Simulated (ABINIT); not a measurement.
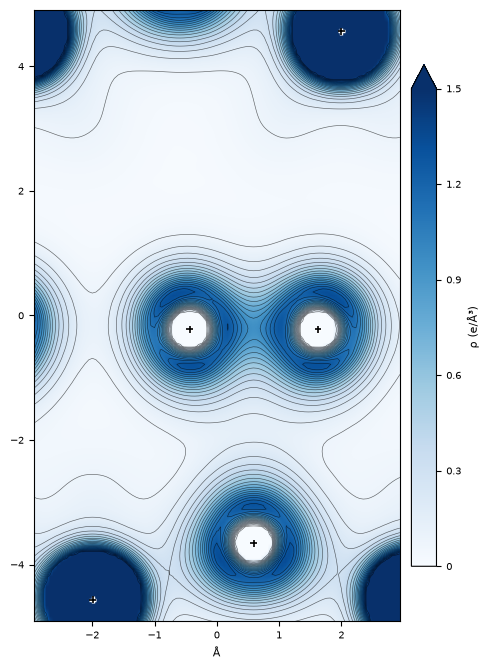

The valence electron density on a plane through atoms (crosses mark nuclei in the plane).

These are results of Kohn-Sham DFT of a periodic cell, LDA, JTH PAW LDA v2.0 (ABINIT), not measurements.

Candidates:
A. NiI$_{2}$, a = 3.89 Å, b = 3.89 Å, c = 19.63 Å, α = 90.00°, β = 90.00°, γ = 120.00°. Space group R-3m; not relaxed (largest force 1.3 eV/Å); computed pressure about −8 GPa in this cell; spin-polarised.
B. ZrS$_{3}$, a = 5.18 Å, b = 3.65 Å, c = 9.20 Å, α = 90.00°, β = 97.42°, γ = 90.00°. Space group P2₁/m; a cell that goes back to a database of computed crystals (as listed there, or changed since), not necessarily the ambient phase; not relaxed (largest force 0.3 eV/Å); computed pressure about −5 GPa in this cell.

Which system is this?

Answer. Candidate B: ZrS$_{3}$ on the (010) plane of the conventional cell, which holds Zr and S. S–S (2.06 Å): ρ is about 0.95 e/Å³ halfway. Zr–S (2.74 Å): ρ at the midpoint is about 0.31 e/Å³.

Timing: of two timed runs behind this (LDA single point; inputs of 3 to 8 atoms), the shorter needed 88 s of wall time and the longer 3.5 min, on one thread of Arm Neoverse V2. Launch command: `abinit run.abi > log 2>&1`. The hosts were shared with other jobs, which can slow a run.
